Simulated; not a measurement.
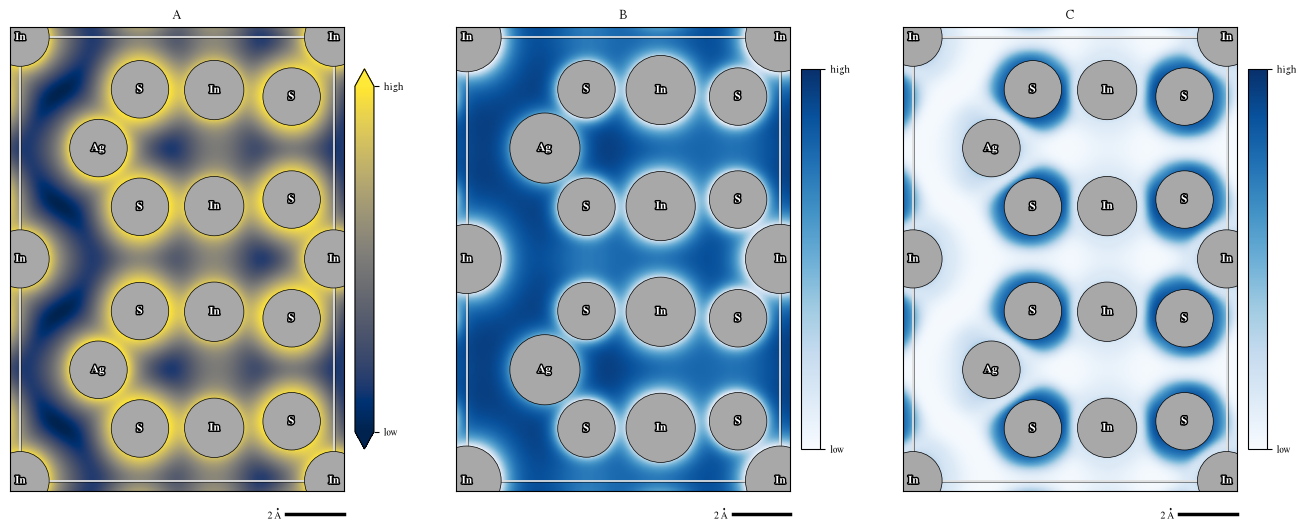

In₅AgS₈: 3 fields on the (101) plane of the conventional cell, with unlabelled colour scales. Grey discs cover the atomic cores.

Space group F-43m; a cell that goes back to a database of computed crystals (as listed there, or changed since), not necessarily the ambient phase; started from the database structure prototype, which need not be the ambient phase.

Computed with DFT, r2SCAN, plane waves, PAW.

> The panels show electron localisation function, electrostatic potential energy of an electron and valence pseudo-density in some order. Assign them.

Panel A: valence pseudo-density. Panel B: electrostatic potential energy of an electron (low next to the atoms, rising into the space between them). Panel C: electron localisation function. From the grid: Ag–S (2.50 Å): ρ is about 0.42 e/Å³ halfway; the ELF peaks at about 0.90 in the valence shell of S, 0.7 Å from its nucleus, and drops to about 0.15 between the two atoms. In–S (2.52 Å): the density is about 0.44 e/Å³ at the midpoint; the ELF peaks at about 0.85 in the valence shell of S, 0.8 Å from its nucleus, and is about 0.45 at the midpoint.

Time and hardware: the r2SCAN relaxation behind this (14 atoms in its input) needed 28 s of wall time on one NVIDIA H100 GPU, with 2 threads of AMD EPYC 7R13 (Zen 3). The host was shared, and the program was a development build.
